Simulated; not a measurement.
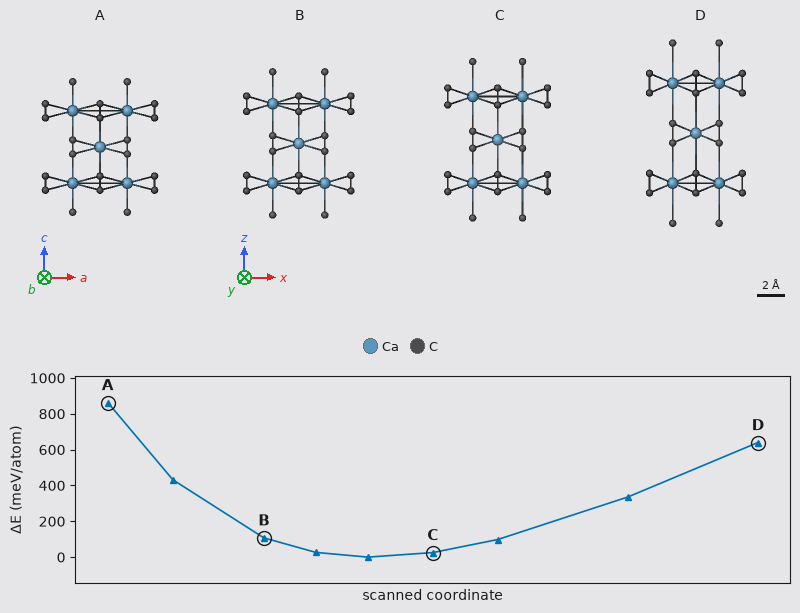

A scan of crystalline CaC₂ (I4/mmm) along one coordinate. x, y and z are the Cartesian axes of the input. The picture is a ball-and-stick view of the conventional cell (2 times the calculation's cell), repeated 1 × 2 × 1 with one cell outlined, seen along the b axis. Lengths and directions refer to the drawn axes.

Theory: DFT PBEsol, scalar-relativistic, plane waves, PAW. (plane-wave cutoff 420 eV; k-point mesh 12 × 12 × 12; occupations gaussian; smearing width 0.05 eV; no spin polarisation). Energies (free energies at the smearing named) are counted from the cell as listed in its source, which wasn't relaxed.

Question: What is being scanned?

Answer: The ratio of the cell's length along z to its lengths across, counted as 1 for the reference, is changed at fixed volume (a c/a path), with the atoms kept at their fractional coordinates. In the frames the relative ratio is 0.80 (A), 0.92 (B), 1.05 (C), 1.30 (D). The lowest computed point lies at the relative ratio 1.00 (0 meV/atom). At the ends of the scan the energy is 863 meV/atom (0.80) and 639 meV/atom (1.30). The unrelaxed reference is under a pressure of −1.4 GPa. The distortion keeps the space group I4/mmm. At the relative ratio 1.30 the cell of the drawing goes a 3.869 → 3.545 Å, b 3.869 → 3.545 Å, c 6.404 → 7.628 Å. The band gap on the mesh, 1.21 eV in the reference, closes at 1.30.

Run times: 9 of the runs behind this (PBEsol single point; inputs of 3 atoms) took 4.4 to 5.4 s of wall time each (median 4.5 s), on one thread (processor not recorded). The program was a development build.
